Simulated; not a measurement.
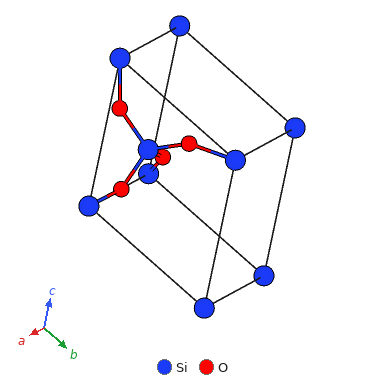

System: SiO₂, space group I-42d (No. 122). The picture shows the cell.

Structure:
```xyz
6
Lattice="-2.4732 2.4732 3.6564 2.4732 -2.4732 3.6564 2.4732 2.4732 -3.6564" Properties=species:S:1:pos:R:3 pbc="T T T"
Si    0.0000    0.0000    0.0000
Si    0.0000    2.4732    1.8282
O     1.2366    2.9588    2.7423
O     0.4856    1.2366    0.9141
O    -1.2366    1.9877    2.7423
O    -0.4856    3.7099    0.9141
```

Computed with an electronic-structure code: one atom of a crystal moved along a line, all else fixed, by plane-wave density functional theory with PAW datasets, free energies less that of the undisturbed cell, pressure positive in compression; scalar-relativistic. Level: r2SCAN, no spin polarisation.

wave cutoff 500 eV; k mesh 6×6×6; occupations Gaussian; smearing width 0.05 eV; k shift (0, 0, 0) (mesh steps); start relaxed; moved atom 3; direction (0.7668, −0.3011, 0.5668) (Cartesian unit vector).

Predict the energy change, force along the direction (sum over moved atoms), pressure and gap on the k mesh against displacement. The displacement takes the values −0.60, −0.30, 0.00, 0.15, 0.45 Å.

The energy rises on both sides of the starting structure, which is therefore the lowest of these points. The energy change is 11.1 eV/cell at displacement −0.60 Å and 10.0 eV/cell at 0.45 Å; the lowest computed point is at displacement 0.00 Å (0.0 eV/cell). The force along the direction (sum over moved atoms) falls from 43 eV/Å at displacement −0.60 Å to −65 eV/Å at 0.45 Å, and changes sign near 0.00 Å. The pressure goes from 39.3 GPa at displacement −0.60 Å to 39.8 GPa at 0.45 Å, not monotonically, with a low of 0.0 GPa at 0.00 Å.

```json
{"displacement (Å)": "-0.60", "energy change (eV/cell)": "11.1", "force along the direction (sum over moved atoms) (eV/Å)": "43", "pressure (GPa)": "39.3", "gap on the k mesh (eV)": "4.608"}
{"displacement (Å)": "-0.30", "energy change (eV/cell)": "2.4", "force along the direction (sum over moved atoms) (eV/Å)": "17", "pressure (GPa)": "9.0", "gap on the k mesh (eV)": "6.114"}
{"displacement (Å)": "0.00", "energy change (eV/cell)": "0.0", "force along the direction (sum over moved atoms) (eV/Å)": "0", "pressure (GPa)": "0.0", "gap on the k mesh (eV)": "6.557"}
{"displacement (Å)": "0.15", "energy change (eV/cell)": "0.7", "force along the direction (sum over moved atoms) (eV/Å)": "-10", "pressure (GPa)": "4.1", "gap on the k mesh (eV)": "6.439"}
{"displacement (Å)": "0.45", "energy change (eV/cell)": "10.0", "force along the direction (sum over moved atoms) (eV/Å)": "-65", "pressure (GPa)": "39.8", "gap on the k mesh (eV)": "5.966"}
```

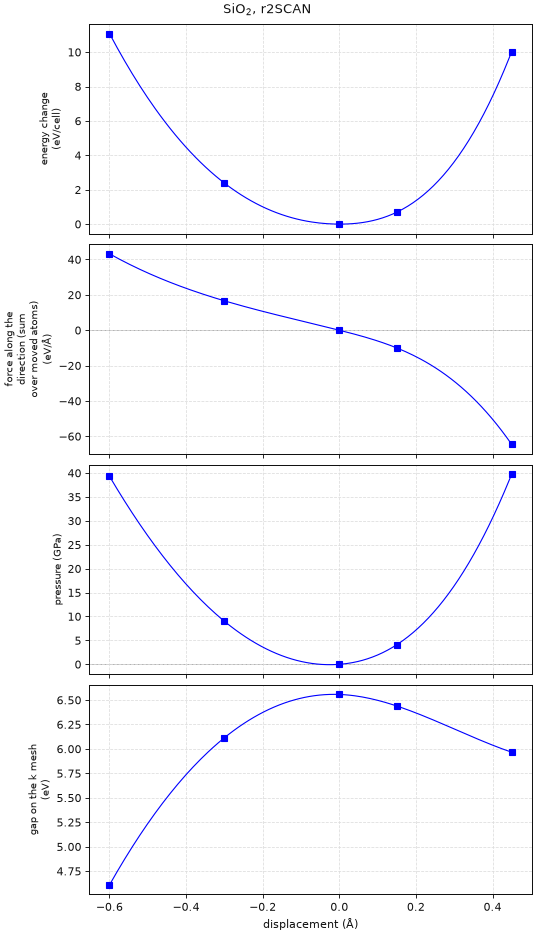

Keep in mind: atoms far too close at some points of the scan.

Time and hardware: 5 of the runs behind this (r2SCAN single point; inputs of 6 atoms) took 24 to 88 s of wall time each (median 80 s), on one thread of Intel Xeon at 2.5 GHz (Skylake/Cascade Lake). Launch command: `dft run input.yaml --threads 1 --pin off --max-ram 2560MiB --backend cpu --events-out ev --progress --plain --runs-dir out`. The hosts were shared, and the program was a development build.
